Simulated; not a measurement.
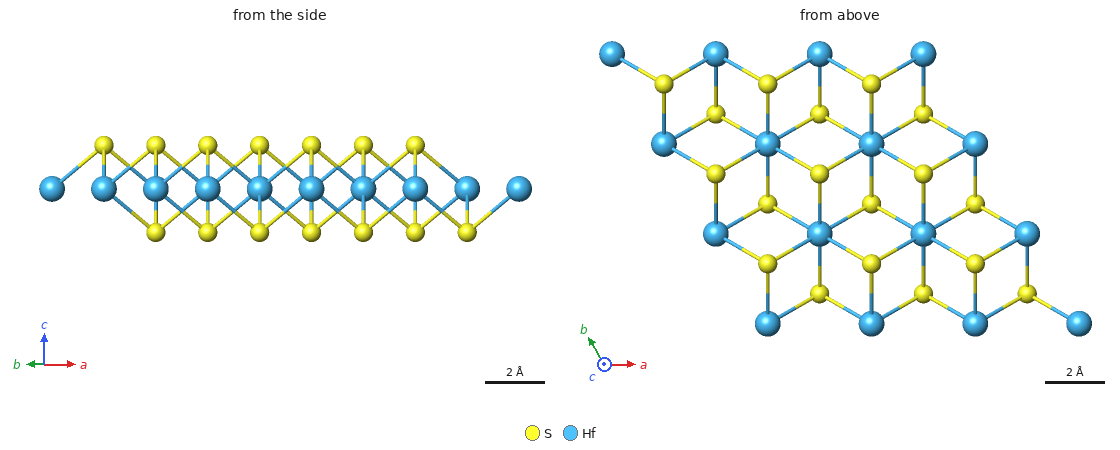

A ball-and-stick picture of a periodic sheet, seen from the side and from above. The surface normal points up in side views; the vacuum is left out. 3×3 cells are drawn in the plane, with atoms at the edges repeated.

The cell holds 1 Hf, 2 S.

Question: Give the termination of both faces.

Answer: The top face ends in S, the bottom face in S. The two faces are alike.

Question: Give the thickness from the bottom atom to the top atom.

Answer: About 3.0 Å from the lowest to the highest atom.

Question: Write the layer sequence, upper face first.

Answer: Three planes: S / Hf / S.

Question: Give the coordination of the atoms.

Answer: The coordination shell of S holds three Hf in a trigonal pyramidal arrangement at about 2.5 Å. Hf is surrounded by six S in an octahedral arrangement at about 2.5 Å. Some metal-metal contacts may not be counted. The contacts within bonding distance build HfS2 layers parallel to the surface.

It derives from a structure based on an entry of the Materials Project, from which a slab or single sheet was cut. The cell was then strained or its atoms displaced on purpose. The atoms were relaxed in a fixed cell with the program, DFT PBE+D3(BJ), scalar-relativistic, plane waves, PAW.

The PBE+D3(BJ) relaxation behind this (3 atoms in its input) took 24 s of wall time on one thread (processor not recorded). Launch command: `dft run input.yaml --threads 1 --pin off --max-ram 3072MiB --backend cpu --events-out ev --progress --plain --runs-dir out`. The program was a development build.
